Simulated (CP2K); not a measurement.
## Sn$_{2}$Pt: 6 runs along one coordinate

System: Sn$_{2}$Pt (3 atoms in the cell).
Method: Kohn-Sham DFT of a periodic cell, LDA, GTH-PADE with UZH-TZVP basis, no spin polarisation (CP2K 2026.2).

The 6 runs differ only in the geometry, by an even scaling of the cell at fixed fractional positions. The structure derives from an entry of the Crystallography Open Database.

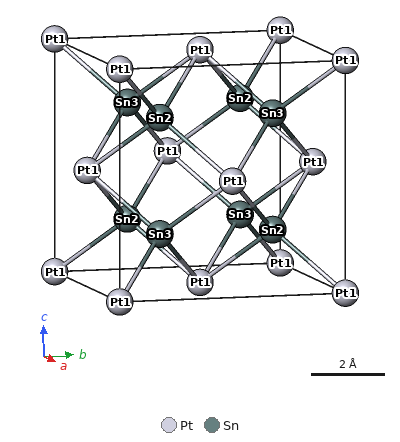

Figure 1. The structure of run 4 (ball-and-stick view of the cell 4 times as large as that of the calculation, set on its symmetry axes, seen slightly off an axis; atoms are numbered from 1 in the order of the input). An atom can appear more than once, as a periodic image.

**Input of run 4**
```
&GLOBAL
  PROJECT sn2pt_eos
  RUN_TYPE ENERGY_FORCE
  PRINT_LEVEL LOW
&END GLOBAL
&FORCE_EVAL
  METHOD QS
  STRESS_TENSOR ANALYTICAL
  &DFT
    BASIS_SET_FILE_NAME BASIS_MOLOPT_UZH
    POTENTIAL_FILE_NAME GTH_POTENTIALS
    WFN_RESTART_FILE_NAME previous-RESTART.kp
    &MGRID
      CUTOFF 450
      REL_CUTOFF 60
      NGRIDS 5
    &END MGRID
    &QS
      METHOD GPW
      EPS_DEFAULT 1.0E-9
    &END QS
    &KPOINTS
      SCHEME MONKHORST-PACK 7 7 7
      GAMMA_CENTERED T
      SYMMETRY T
      SYMMETRY_BACKEND SPGLIB
    &END KPOINTS
    &SCF
      SCF_GUESS RESTART
      EPS_SCF 1.0E-6
      MAX_SCF 100
      ADDED_MOS 15
      CHOLESKY OFF
      EPS_EIGVAL 1.0E-7
      &DIAGONALIZATION ON
        ALGORITHM STANDARD
      &END DIAGONALIZATION
      &MIXING ON
        METHOD BROYDEN_MIXING
        ALPHA 0.4
        BETA 1.5
        NBUFFER 8
      &END MIXING
      &SMEAR ON
        METHOD FERMI_DIRAC
        ELECTRONIC_TEMPERATURE 580.23
      &END SMEAR
    &END SCF
    &XC
      &XC_FUNCTIONAL
        &LDA_X
        &END LDA_X
        &LDA_C_PW
        &END LDA_C_PW
      &END XC_FUNCTIONAL
    &END XC
    &PRINT
      &KPOINTS ON
      &END KPOINTS
      &MULLIKEN ON
      &END MULLIKEN
      &MO ON
        ENERGIES T
        OCCUPATION_NUMBERS T
        &EACH
          QS_SCF 0
        &END EACH
        ADD_LAST NUMERIC
      &END MO
    &END PRINT
  &END DFT
  &SUBSYS
    &CELL
      A 4.5732491053 0.0000000000 0.0000000000
      B 2.2866245527 3.9605499030 0.0000000000
      C 2.2866245527 1.3201833010 3.7340422582
      PERIODIC XYZ
    &END CELL
    &COORD
      SCALED
      Pt  0.0000000000 0.0000000000 0.0000000000
      Sn  0.7500000000 0.7500000000 0.7500000000
      Sn  0.2500000000 0.2500000000 0.2500000000
    &END COORD
    &KIND Pt
      BASIS_SET TZVP-MOLOPT-PBE-GTH-q18
      POTENTIAL GTH-PADE-q18
    &END KIND
    &KIND Sn
      BASIS_SET TZVP-MOLOPT-PBE-GTH-q4
      POTENTIAL GTH-PADE-q4
    &END KIND
    &PRINT
      &ATOMIC_COORDINATES ON
      &END ATOMIC_COORDINATES
      &CELL ON
      &END CELL
    &END PRINT
  &END SUBSYS
  &PRINT
    &FORCES ON
    &END FORCES
    &STRESS_TENSOR ON
    &END STRESS_TENSOR
  &END PRINT
&END FORCE_EVAL
```

Command:
```bash
OMP_NUM_THREADS=1 cp2k.psmp -i sn2pt_eos.inp -o sn2pt_eos.out
```

Run 2 differs from it as follows:
```diff
-      A 4.5732491053 0.0000000000 0.0000000000
-      B 2.2866245527 3.9605499030 0.0000000000
-      C 2.2866245527 1.3201833010 3.7340422582
+      A 4.4817594737 0.0000000000 0.0000000000
+      B 2.2408797369 3.8813175578 0.0000000000
+      C 2.2408797369 1.2937725193 3.6593412868
```

**Results, with one run withheld**

| run | volume per atom (Å³) | free energy per atom, from the lowest run given (meV) | pressure (GPa) |
| --- | --- | --- | --- |
| 1 | 20.776 | 0.00 | 2.01 |
| 2 | 21.218 | ? | ? |
| 3 | 21.660 | 4.33 | −3.39 |
| 4 | 22.544 | 35.34 | −7.69 |
| 5 | 22.986 | 59.10 | −9.50 |
| 6 | 23.428 | 87.58 | −11.10 |

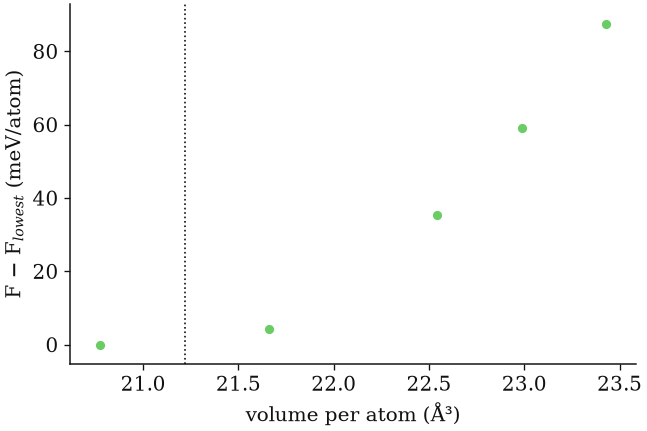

Figure 2. Free energy per atom of the runs given; the dotted line marks run 2.

Estimate the energy of run 2 from the others.

A cubic polynomial in V^(−2/3) (the Birch–Murnaghan form), fitted to the 5 runs given, misses them by under 0.01 meV per atom. With x = V^(−2/3) − 0.12643 Å⁻², it reads F = 22.213 − 10446 x + 1.1211e+06 x² + 2.0442e+06 x³ (meV per atom). At run 2 it gives −1.56 meV per atom, and the run itself gives −1.53. The slope of the fit gives a pressure −dF/dV of −0.84 GPa there, and the run prints −0.84 GPa. The fit has its minimum at 21.083 Å³ per atom, where V d²F/dV² gives 133 GPa: the bulk modulus at this level, since symmetry fixes the shape and the positions.

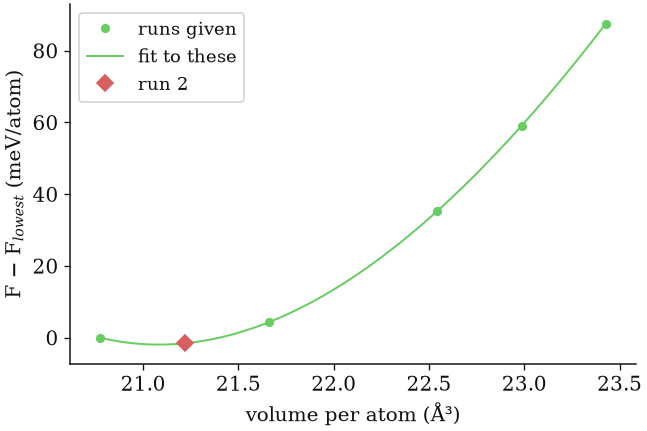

Figure 3. The fit and the withheld run.

**Some lines of the output (run 2)**
```
[...]
 CELL| Volume [angstrom^3]:                                            63.654724
 CELL_REF| Volume [angstrom^3]:                                        63.654724
                        Smear method:                                FERMI_DIRAC
  Step     Update method      Time    Convergence         Total energy    Change
  Fermi energy:                                                 0.31282743924218
  Total energy:                                              -128.09486305784401
  Total energy (extrapolated to T->0):                       -128.09465578374770
 MO| E(Fermi):            0.312827 a.u.          8.512468 eV
 MO| Band gap:            0.082061 a.u.          2.233003 eV
 MO| Band gap:            0.102845 a.u.          2.798562 eV
 MO| Band gap:            0.111883 a.u.          3.044483 eV
 MO| Band gap:            0.098259 a.u.          2.673775 eV
 MO| Band gap:            0.108608 a.u.          2.955375 eV
 MO| Band gap:            0.134760 a.u.          3.666997 eV
```

Notes: Spin–orbit coupling is left out, which matters for Pt.

Cost: 6 timed runs behind this (LDA single point; inputs of 3 atoms) took 51 to 62 s of wall time each (median 58 s), on one thread of Intel Xeon Platinum 8488C (Sapphire Rapids). The hosts were shared with other jobs.
